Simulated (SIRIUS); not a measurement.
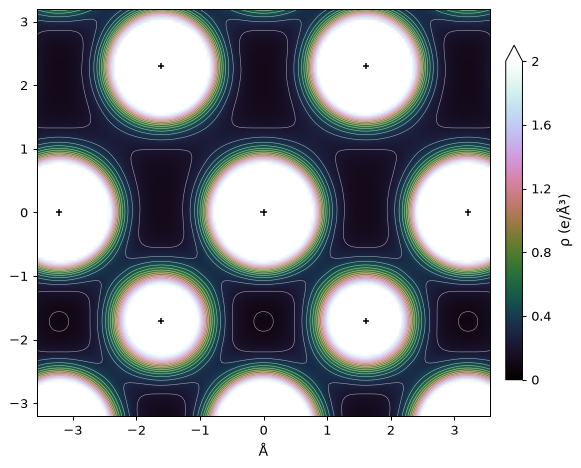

The total electron density on a plane through atoms (crosses mark nuclei in the plane).

Computed with Kohn-Sham DFT of a periodic cell, PBE, all-electron FP-LAPW (SIRIUS).

Candidates:
A. TaS2, a = 3.35 Å, b = 3.35 Å, c = 5.86 Å, α = 90.00°, β = 90.00°, γ = 120.00°. Space group P-3m1; not relaxed (largest force 1.2 eV/Å).
B. Ag2O, a = 3.22 Å, b = 3.22 Å, c = 4.99 Å, α = 90.00°, β = 90.00°, γ = 120.00°. Space group P-3m1; a cell that goes back to a database of computed crystals (as listed there, or changed since), not necessarily the ambient phase.

Question: Which system is this?

Answer: Candidate B: Ag2O on the (101) plane of the conventional cell, which holds Ag and O. Ag–O (2.35 Å): ρ is about 0.35 e/Å³ halfway.

Wall times with 3 atoms in the input: PBE band structure, 6.6 min on one thread of Arm Neoverse N1; PBE single point, 7.2 min on 2 threads of Arm Neoverse V1. Each time covers all that its run computed. The hosts were shared with other jobs, which can slow a run.
